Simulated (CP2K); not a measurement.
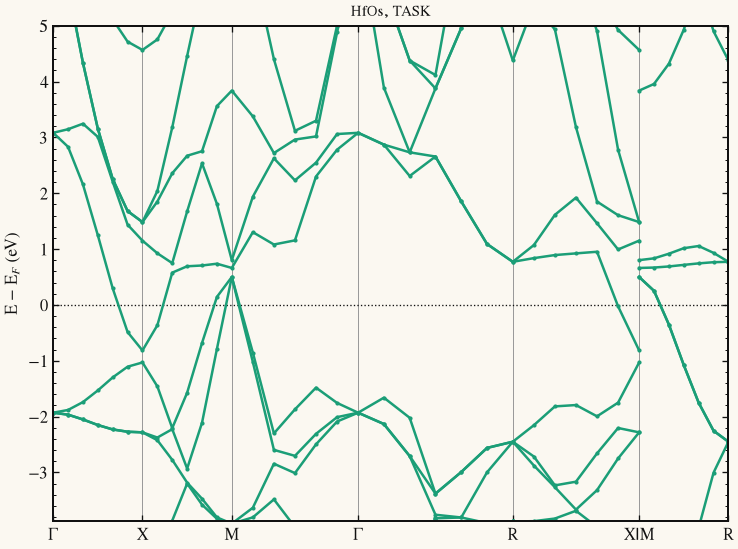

Describe the figure.

Band structure of CsCl-type HfOs, space group Pm-3m (No. 221), 2 atoms in the cell (cubic a = 3.239 Å). Method: TASK, POTENTIAL_UZH Os GTH-PBE-q16, Hf GTH-PBE-q12; TZVP-MOLOPT-PBE-GTH basis, no spin polarisation, no spin-orbit coupling, 8×8×8 k mesh, Fermi-Dirac smearing of 0.05 eV (CP2K). Energies are counted from the Fermi level. The path has few k points, so lines between them are rough.

A metal: bands cross the Fermi level along this path. At Γ the nearest levels lie 1.93 eV below and 3.08 eV above the Fermi level.

The potentials were made for another functional. The basis of atomic orbitals isn't converged, which shifts gaps and empty levels. Spin-orbit coupling is left out, which matters for Os and Hf. The k mesh is thin for a metal, so its Fermi level is uncertain. The cell is at 5 GPa in this functional and basis. Bands are joined in order of energy, so crossings between the computed points show as kinks or gaps.

Time and hardware: the TASK band structure behind this (2 atoms in its input) took 2.1 min of wall time on one thread of Arm Neoverse V2. Launch command: `OMP_NUM_THREADS=1 cp2k.psmp -i hfos_bands.inp -o hfos_bands.out`. The host was shared, so the time is rough.
